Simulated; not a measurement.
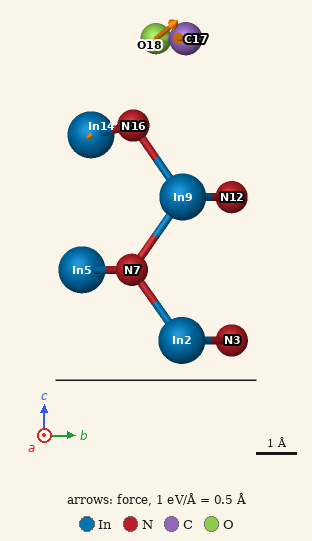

Starting geometry of a slab of composition In8CN8O (cut from the F-43m phase) with the computed forces as orange arrows. Style: ball-and-stick. Shown: the cell of the calculation, outlined in the plane, without the vacuum (origin shifted), along the a axis.

Case: 1 CO a cell, flat, over a hollow In-N-N site. The slab is the (1 1 0) face of InN with CO on it. 8 atoms are held fixed.

Level of theory: DFT PBE+D3(BJ), scalar-relativistic, plane waves, PAW. Set-up: plane-wave cutoff 420 eV; k-point mesh 3 × 4 × 1; occupations gaussian; smearing width 0.1 eV; no spin polarisation; dipole correction; atoms relaxed in a fixed cell; force threshold 0.04 eV/Å; at most 100 steps.

Is this structure relaxed? If not, where do the atoms go?

Answer. It isn't relaxed: the largest force vector, on the O atom, is 2.02 eV/Å. The final displacements follow the starting forces only in part (cosine between the two patterns 0.59). The largest move is that of the O atom, 1.16 Å at 66° to the normal (+c side). By element the largest moves are O 1.16 Å, C 0.84 Å, In 0.08 Å, N 0.03 Å. The cell stays as it was. Some distances before and after: C–In 3.573 → 2.694 Å, In–N 2.215 → 2.194 Å, In–N 2.079 → 2.097 Å, C–O 1.150 → 1.136 Å. Bond angles that change, for instance: N–In–N 117.0° → 112.8°, N–In–N 117.0° → 119.1°, In–N–In 101.4° → 103.6°. After 12 accepted moves (13 points after the start) the energy has fallen by 0.587 eV per cell of the calculation. Largest force component left free by the constraints: 1.4 eV/Å at the start, 0.02 eV/Å at the end. The line search rejected the trial step at point 5 of the run, counted from 0.

Limits of the set-up: the periodic images lie only 5.0 Å apart, so the values are limited by the cell's size.

Timing: the PBE+D3(BJ) relaxation behind this (18 atoms in its input) took 5.3 min (wall time) on 4 threads of Arm Neoverse V1, with a peak memory of 2 GiB. Command: `dft run input.yaml --threads 4 --pin off --max-ram 10240MiB --backend cpu --events-out ev --progress --plain --runs-dir out`. The host was shared with other jobs. The program was a development build.
